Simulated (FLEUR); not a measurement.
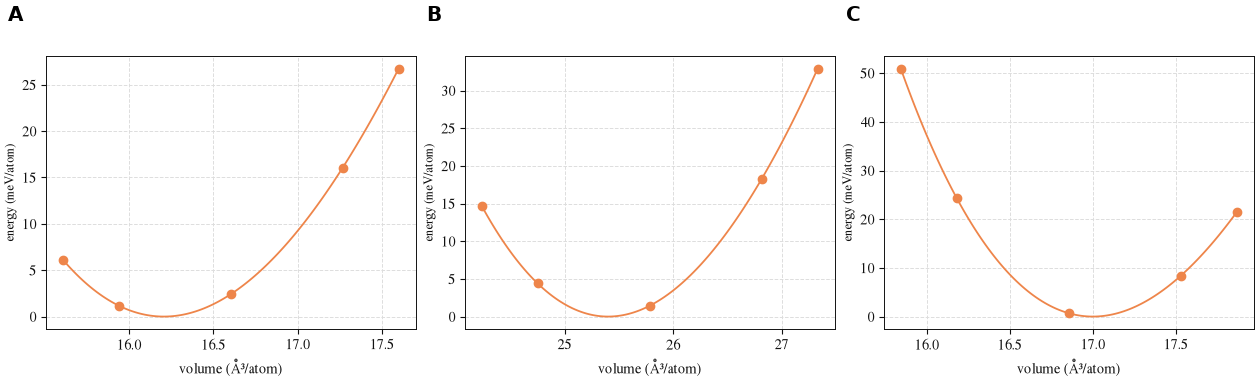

Each panel shows the energy against volume for one of these solids: Al, Fm-3m (No. 225); Au, Fm-3m (No. 225); ZrSe₂, P-3m1 (No. 164).

Calculation (FLEUR MaX-R8.1 (later development tree)): all-electron LAPW DFT, no spin polarisation; energies at scaled volumes of the given cell, shape and fractions fixed, counted from the fit's minimum, third-order Birch-Murnaghan fit. Level: PBEsol.

Match the panels to the solids.

A is Al (energy from 1.18 meV/atom to 26.75 meV/atom, V0 16.21 Å³/atom, B0 83.1 GPa); B is ZrSe₂ (energy from 1.43 meV/atom to 32.92 meV/atom, V0 25.4 Å³/atom, B0 81.5 GPa); C is Au (energy from 0.67 meV/atom to 50.95 meV/atom, V0 17 Å³/atom, B0 175 GPa).

For Au, limits of the calculation: spin-orbit coupling left out, heavy elements.

For ZrSe₂, limits of the calculation: the atomic fractions, and in a volume scan the shape, are frozen while scaling, which makes layered, chain and framework solids too stiff.
